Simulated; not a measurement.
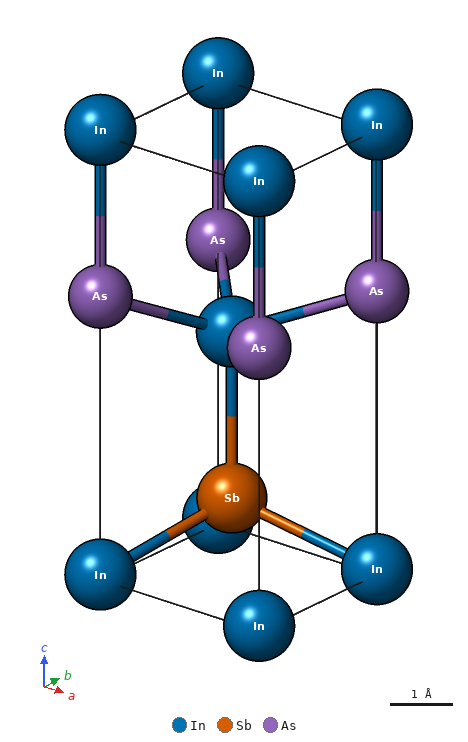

Ball-and-stick drawing of the structure, looking slightly off an axis. The lines enclose the conventional unit cell; boundary atoms appear with their images.

Lattice: a = 4.52 Å, b = 4.52 Å, c = 7.44 Å, α = 90.00°, β = 90.00°, γ = 120.00°.

What is the chemical formula?

Answer. In₂SbAs. The cell holds 2 In, 1 Sb, 1 As, counting shared atoms by their share.

Give the space group.

Answer. P3m1 (No. 156), with In on 1b, In on 1a, Sb on 1b and As on 1a.

Describe the bonded network.

Answer. The bonds build a three-dimensional framework.

The model was built from a structure listed in the Materials Project, with elements exchanged, so it need not be a known form of the compound. Earlier steps of the study may have refined or changed the cell and positions. It was set up as input for a calculation with the program.

Run time: the run behind this (16 atoms in its input, one SCF iteration) was stopped at its time limit after 57 s of wall time on 2 threads of AMD EPYC 7R43 (Zen 3), with a peak memory of 3.2 GiB. The host was shared, so the time is rough. The program was a development build.
